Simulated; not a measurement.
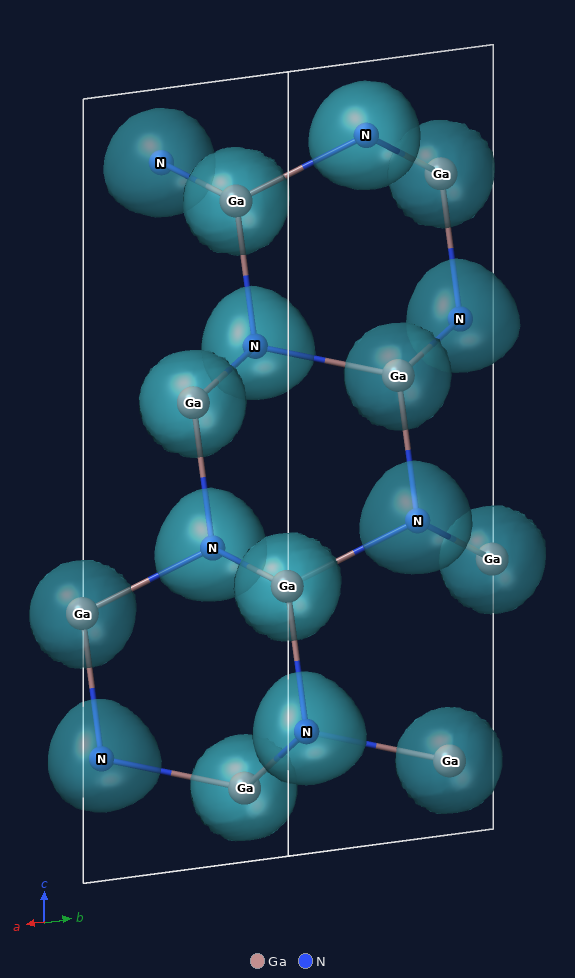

GaN. Isosurface of the valence charge density (pseudo) at 1 e/Å³ (cyan), seen along [110]. Sticks mark near contacts.

Space group Cm; not relaxed (largest force 0.9 eV/Å).

The calculation used an electronic-structure code, DFT r2SCAN, scalar-relativistic, plane waves, PAW.

```xyz
16
Lattice="0.0000 5.5133 0.0000 3.1831 0.0000 0.0000 0.0000 -2.7566 -10.3672" Properties=species:S:1:pos:R:3 pbc="T T T"
Ga    1.5915    1.8378   -8.7519
Ga    0.0000   -0.9189   -8.7519
Ga    1.5915    1.8378   -3.5683
Ga    0.0000   -0.9189   -3.5683
Ga    1.5915    3.6755   -0.9765
Ga    0.0000    0.9189   -0.9765
Ga    1.5915    3.6755   -6.1601
Ga    0.0000    0.9189   -6.1601
N     1.5915    1.8378   -1.6153
N     0.0000    4.5944   -1.6153
N     1.5915    1.8378   -6.7989
N     0.0000   -0.9189   -6.7989
N     1.5915   -1.8378   -9.3907
N     0.0000    0.9189   -9.3907
N     1.5915    3.6755   -4.2071
N     0.0000    0.9189   -4.2071
```

**How is the density connected at this value?**

At this value the density breaks into separate islands; it holds about 70 % of the electrons treated as valence (semicore included). It bridges none of the near contacts. It is pinched off along the sampled Ga–N (1.95 Å) contacts. On the grid the lowest density along these lines, outside the cores, is 0.73 e/Å³ (Ga–N, 1.95 Å).

A run of the r2SCAN single point behind this (8 atoms in its input) took 1.7 min of wall time on 2 threads of Arm Neoverse V2, with a peak memory of 0.91 GiB. Command: `dft run input.yaml --threads 2 --pin off --max-ram 5120MiB --backend cpu --events-out ev --progress --plain --runs-dir out`. The host was shared, and the program was a development build.
